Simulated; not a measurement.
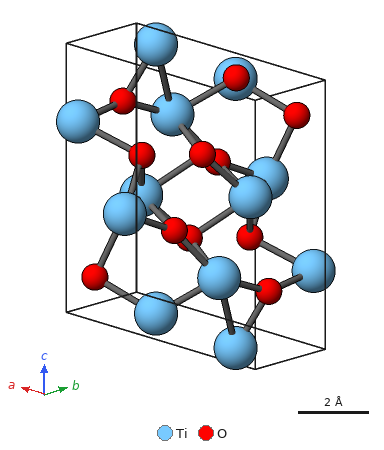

Ball-and-stick drawing of the structure, looking from a general direction. The frame is the conventional unit cell; atoms at its boundary are shown with their periodic copies. Cell: a = 7.814 Å, b = 2.831 Å, c = 8.134 Å, α = 90.00°, β = 90.00°, γ = 90.00°.

State composition, symmetry and coordination.

- The formula is Ti2O3.
- It belongs to space group Pnma (No. 62) and has a primitive orthorhombic lattice.
- The cell has 20 atoms, namely 8 Ti, 12 O.
- Coordination numbers (contacts within bonding distance): Ti 11 and O 4 to 5 (mean 4.7). Some metal-metal contacts may not be counted.

Starting structure: a structure listed in the Materials Project. The final geometry of a relaxation with DFT r2SCAN, scalar-relativistic, plane waves, PAW is shown.

Cost: the r2SCAN cell relaxation behind this (20 atoms in its input) needed 14 min of wall time on 4 threads of Intel Xeon at 2.5 GHz (Skylake/Cascade Lake), with a peak memory of 2.5 GiB. The host was shared, and the program was a development build.
